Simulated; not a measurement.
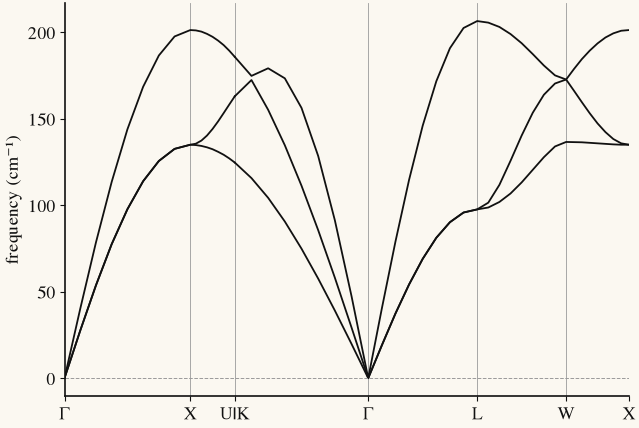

The figure shows the phonon dispersion along Γ–X–U|K–Γ–L–W–X for Pt, space group Fm-3m (No. 225). Imaginary frequencies are drawn as negative.

The given structure:
```
Pt
1.0
     0.00000    1.94774    1.94774
     1.94774    0.00000    1.94774
     1.94774    1.94774    0.00000
Pt
1
Direct
  0.00000 0.00000 0.00000
```

Calculation: harmonic phonon frequencies at points of high symmetry, interpolated from the force constants of a q mesh with the long-range term in polar insulators, imaginary frequencies are negative; plane waves with PAW datasets, Γ-centred k mesh. Level: PBEsol, no spin polarisation.

wave cutoff 420 eV; k mesh 20×20×20; occupations Fermi–Dirac; smearing width 0.15 eV; volume relative to the relaxed cell 0.98; phonon method linear response; q mesh 2×2×2.

This calculation gives: highest frequency on the path 206.5 cm⁻¹ and lowest frequency at U 124.7 cm⁻¹.

Now the cell is expanded by 4.1 % in volume, to 15.38 Å³/atom. What happens?

The highest frequency on the path falls from 206.5 to 185.3 cm⁻¹ (−10 %) and the lowest frequency at U falls from 124.7 to 112.9 cm⁻¹ (−9.5 %). The shift of the highest frequency on the path amounts to a Grüneisen parameter of 2.71.

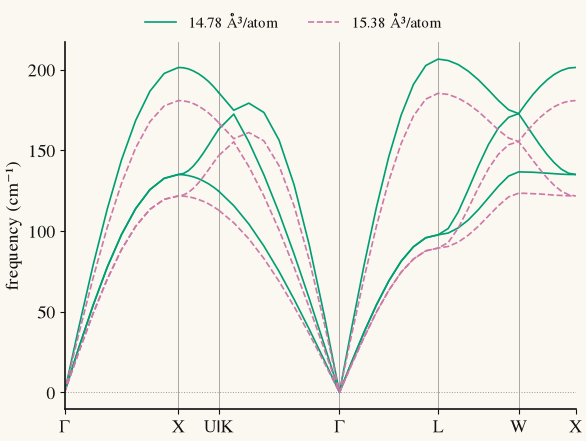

The two results together.

For both, limits of the calculation: metal sensitive to the k mesh.

Run times: of two timed runs behind this (PBEsol phonon), the shorter took 70 s of wall time and the longer 78 s, on one thread of Intel Xeon Platinum 8488C (Sapphire Rapids). Launch command: `dft run input.yaml --threads 1 --pin off --max-ram 3072MiB --backend cpu --events-out ev --progress --plain --runs-dir out`. The hosts were shared with other jobs. The program was a development build.
